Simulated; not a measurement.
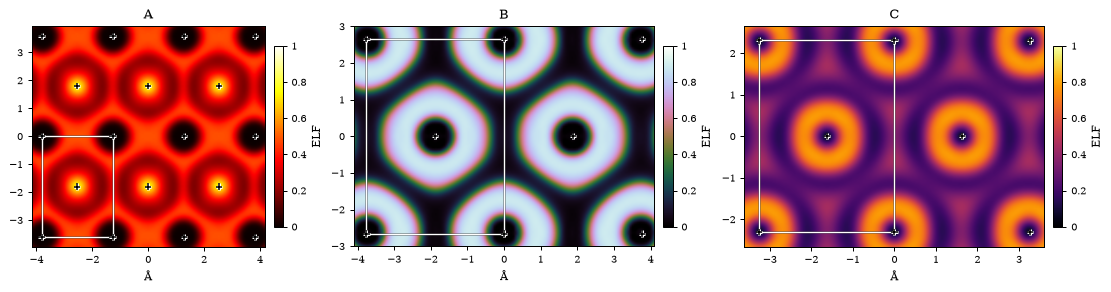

The ELF of 3 systems, each on a plane through atoms (crosses mark nuclei in the plane).

These are results of DFT, PBEsol, PAW with the program's default frozen-core files, scalar-relativistic; relaxation of cell and atoms, not measurements.

System 1: Nb, the (011) plane of the conventional cell. Space group Im-3m; computed pressure about 2 GPa in this cell; computed without spin polarisation.

```
Nb
1.0
     3.26101    0.00000    0.00000
     0.00000    3.26101    0.00000
     0.00000    0.00000    3.26101
Nb
2
Direct
  0.00000 0.00000 0.00000
  0.50000 0.50000 0.50000
```

System 2: CsBr, the (101) plane of the conventional cell. Space group Pm-3m; computed pressure about 15 GPa in this cell.

```
CELL_PARAMETERS angstrom
3.75576 0.00000 0.00000
0.00000 3.75576 0.00000
0.00000 0.00000 3.75576
ATOMIC_POSITIONS crystal
Cs 0.00000 0.00000 0.00000
Br 0.50000 0.50000 0.50000
```

System 3: BeNi, the (11̄0) plane of the conventional cell. Space group Pm-3m; a cell that goes back to a database of computed crystals (as listed there, or changed since), not necessarily the ambient phase; computed pressure about 10 GPa in this cell; computed without spin polarisation.

```
Be Ni
1.0
     2.54418    0.00000    0.00000
     0.00000    2.54418    0.00000
     0.00000    0.00000    2.54418
Be Ni
1 1
Direct
  0.00000 0.00000 0.00000
  0.50000 0.50000 0.50000
```

Which map belongs to which system?

Panel A is system 3, BeNi: the plane holds Be and Ni. Be–Ni (2.20 Å): the ELF is about 0.30 at the midpoint; no shared electron pair shows on this line. Panel B is system 2, CsBr: the plane holds Cs and Br. Cs–Br (3.25 Å): the ELF is about 0.10 at the midpoint (an ionic contact with no shared pair). Panel C is system 1, Nb: the plane holds Nb. Nb–Nb (2.82 Å): the ELF is about 0.25 at the midpoint (no shared electron pair shows on this line).

Time and hardware: 3 timed runs behind this (PBEsol relaxation) needed 13 to 18 s of wall time each, on one thread of various Arm Neoverse processors. Launch command: `dft run input.yaml --threads 1 --pin off --max-ram 3072MiB --backend cpu --events-out ev --progress --plain --runs-dir out`. The hosts were shared, and the program was a development build.
